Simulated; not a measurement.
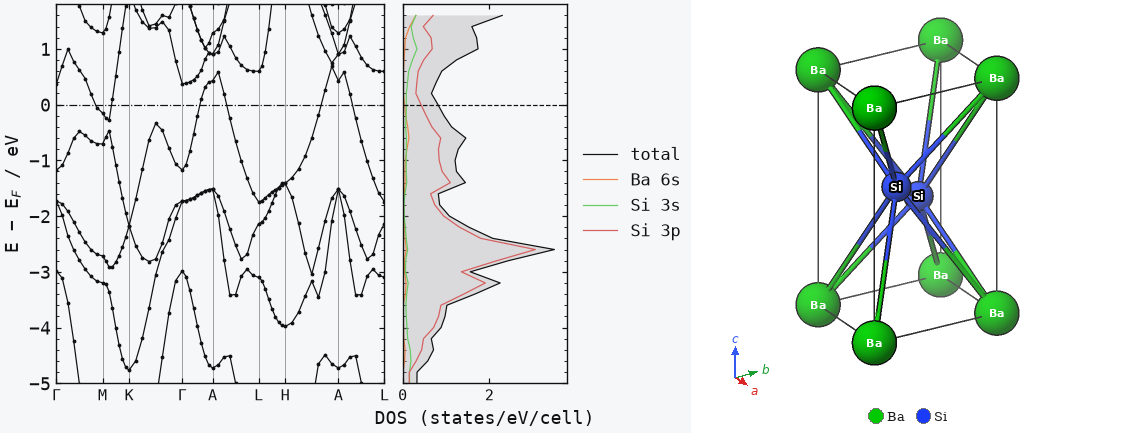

What does this figure show?

Band structure and density of states of BaSi2, space group P-3m1, 3 atoms in the cell, beside the structure. Computed with an electronic-structure code: DFT, PBE, PAW with the program's default frozen-core files, scalar-relativistic, no spin polarisation, 12×12×8 k mesh, 420 eV cutoff, Fermi-Dirac smearing of 0.08 eV. Energies are counted from the Fermi level. The path runs straight from each named point to the next. The partial curves are projected on Löwdin-orthogonalised atomic shells; they sum to less than the total at higher energies, where shells without a projector contribute.

A metal: 2 bands cross the Fermi level along this path. The last band that the electron count would fill rises to 0.69 eV above the Fermi level between H and A, leaving holes there, and the next band dips to 0.28 eV below it between M and K, holding electrons: an overlap of 0.96 eV. At Γ the nearest levels lie 1.17 eV below and 0.37 eV above the Fermi level. The density of states at the Fermi level is about 0.81 per eV and cell (mean within 0.25 eV), or 0.27 per atom.

The run behind this (3 atoms in its input) took 30 s of wall time on one thread (processor not recorded). The program was a development build.
